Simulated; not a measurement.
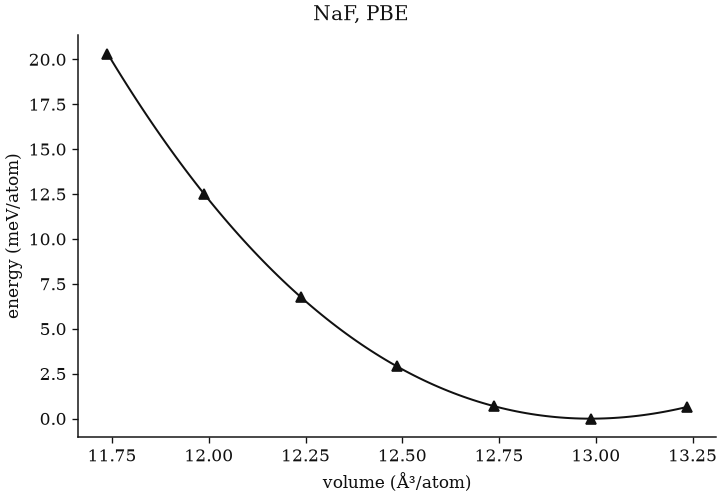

The figure shows the energy against volume for NaF, space group Fm-3m (No. 225).

Starting cell:
```cif
data_structure
_symmetry_space_group_name_H-M 'P 1'
_symmetry_Int_Tables_number 1
_cell_length_a 3.2810
_cell_length_b 3.2810
_cell_length_c 3.2810
_cell_angle_alpha 60.000
_cell_angle_beta 60.000
_cell_angle_gamma 60.000
_cell_volume 24.97
loop_
_atom_site_label
_atom_site_type_symbol
_atom_site_fract_x
_atom_site_fract_y
_atom_site_fract_z
_atom_site_occupancy
Na1 Na 0.00000 0.00000 0.00000 1
F1 F 0.50000 0.50000 0.50000 1
```

How it was computed, with an electronic-structure code: plane-wave DFT, no spin polarisation; energies at scaled volumes of the given cell, shape and fractions fixed, counted from the fit's minimum, third-order Birch-Murnaghan fit. Level: PBE.

- k mesh: 10×10×10
- occupations: Fermi–Dirac
- smearing width: 0.05 eV
- potentials: built-in PAW
- wave cutoff: 420 eV
- density cutoff: 1680 eV

This calculation gives: equilibrium volume 12.99 Å³/atom and bulk modulus 45.1 GPa.

Now F is replaced by I on all its sites, which gives NaI in the same structure. The second calculation uses k mesh 7×7×7. What happens?

The equilibrium volume rises from 12.99 to 34.79 Å³/atom (+168 %) and the bulk modulus falls from 45.1 to 15.1 GPa (−67 %).

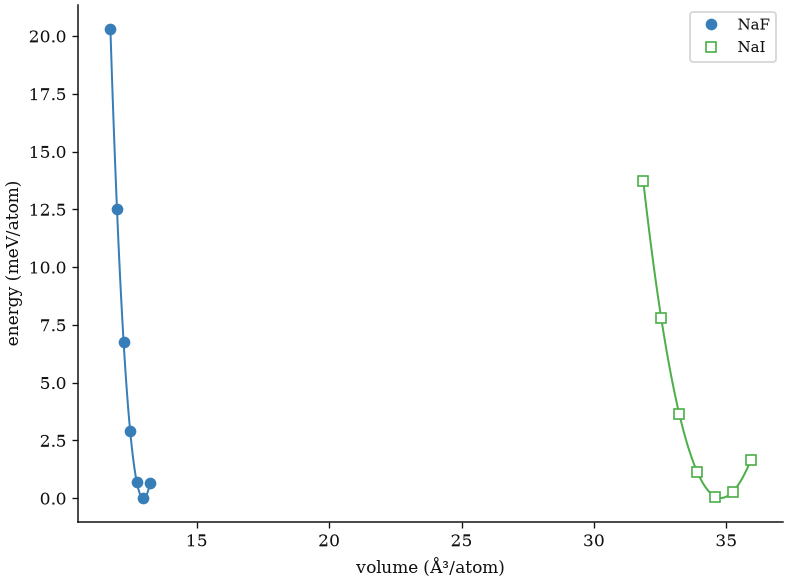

The two results together.

V0 and the bulk modulus come from third-order Birch–Murnaghan fits.

Run times: of two timed runs behind this (PBE equation of state; inputs of 2 atoms), the shorter needed 6.6 s of wall time and the longer 12 s, on one thread of Intel Xeon at 2.3 GHz. The hosts were shared with other jobs. The program was a development build.
